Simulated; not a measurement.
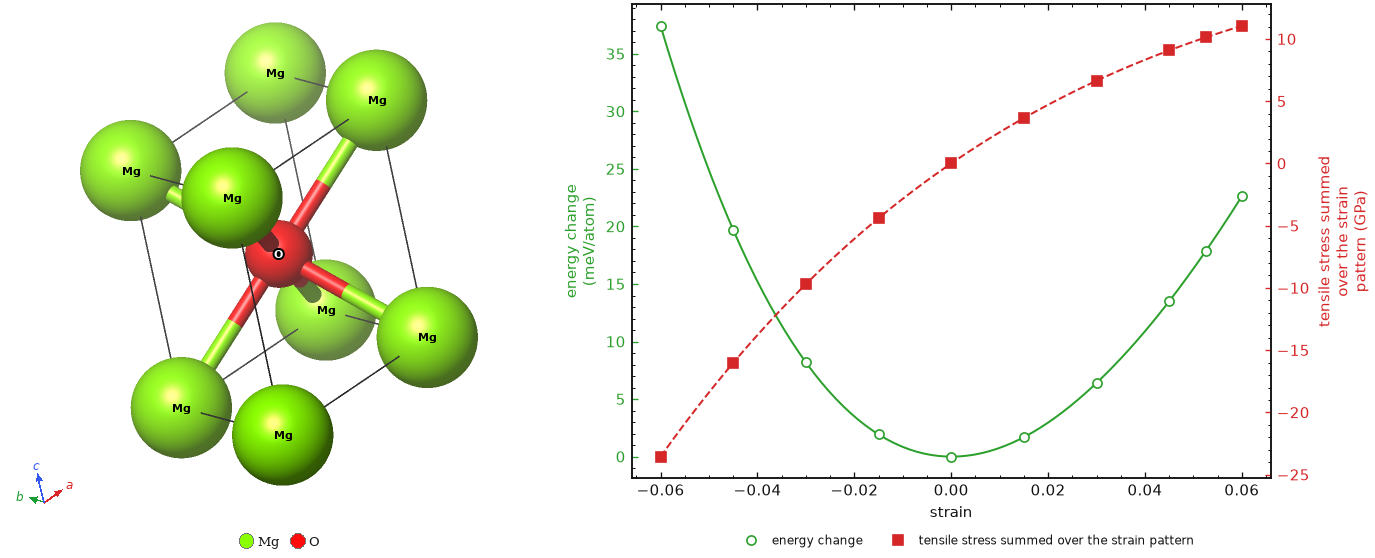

Computed with an electronic-structure code: homogeneous strain of a crystal along one Voigt pattern with engineering shear, fractional coordinates fixed, by plane-wave density functional theory with PAW datasets, free energies less that of the undisturbed cell; scalar-relativistic. Level: PBE, no spin polarisation.

wave cutoff 420 eV; k mesh 10×10×10; occupations Gaussian; smearing width 0.05 eV; k shift (0, 0, 0) (mesh steps); start relaxed; strain pattern (0, 0, 1, 0, 0, 0) (xx yy zz yz xz xy with engineering shear).

Structure:
```
CELL_PARAMETERS angstrom
0.00000 2.12692 2.12692
2.12692 0.00000 2.12692
2.12692 2.12692 0.00000
ATOMIC_POSITIONS crystal
Mg 0.00000 0.00000 0.00000
O 0.50000 0.50000 0.50000
```

**Figure.** Energy change and tensile stress summed over the strain pattern against strain for MgO, space group Fm-3m (No. 225). The cell is drawn beside the plot.

The energy rises on both sides of the starting structure, which is therefore the lowest of these points. The energy change is 37.43 meV/atom at strain −0.0600 and 22.62 meV/atom at 0.0600; the lowest computed point is at strain 0.0000 (0.00 meV/atom), in a single well. The tensile stress summed over the strain pattern rises from −23.6 GPa at strain −0.0600 to 11.1 GPa at 0.0600, and changes sign near 0.000. The slope of stress against strain at the start, which at zero pressure is the clamped-ion constant C33, is 267 GPa.

Timing: 10 of the runs behind this (PBE single point; inputs of 2 atoms) took 1.8 to 3 s of wall time each (median 2.3 s), on one thread of Arm Neoverse N1. Launch command: `dft run input.yaml --threads 1 --pin off --max-ram 2560MiB --backend cpu --events-out ev --progress --plain --runs-dir out`. The hosts were shared, and the program was a development build.
